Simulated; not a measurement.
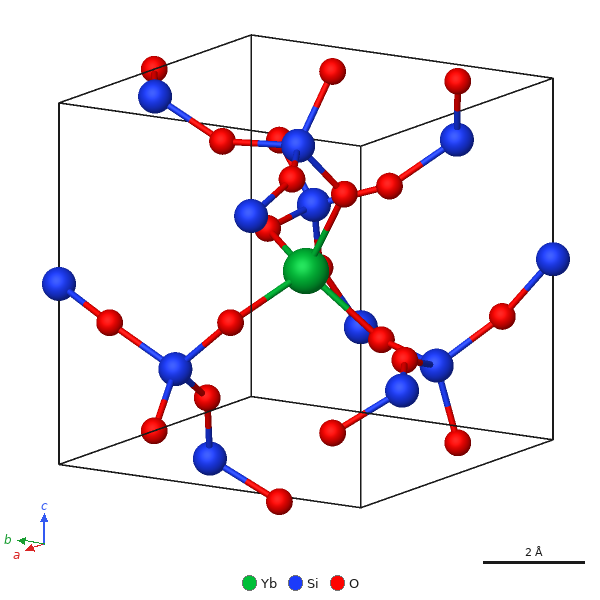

Crystal structure, ball-and-stick style, seen from a general direction. The supercell is outlined; an atom on or near a face, edge or corner is repeated at each equivalent position. The host is SiO$_{2}$, in a cell of 24 sites, and the cell is neutral.

Name the defect and give its surroundings.

Answer. Ytterbium on a silicon site (a substitutional impurity). It is bonded to four O in a tetrahedral arrangement at about 2.1 Å.

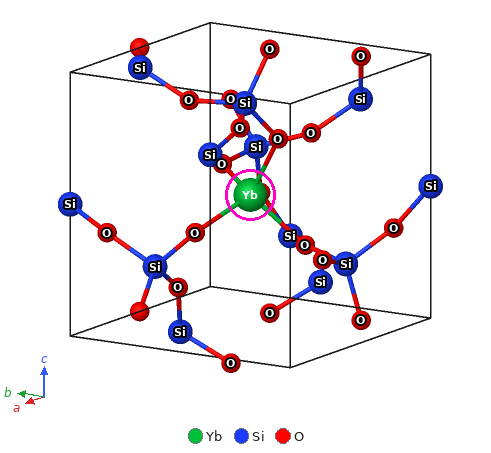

The same cell with a ring at the defect's site.

The atoms were relaxed in the host's cell with the program, DFT PBE+U, scalar-relativistic, plane waves, PAW.

The PBE+U relaxation behind this (24 atoms in its input) needed 2.7 min of wall time on 8 threads of Arm Neoverse V2, with a peak memory of 1.2 GiB. The machine was shared, so the time is rough. The program was a development build.
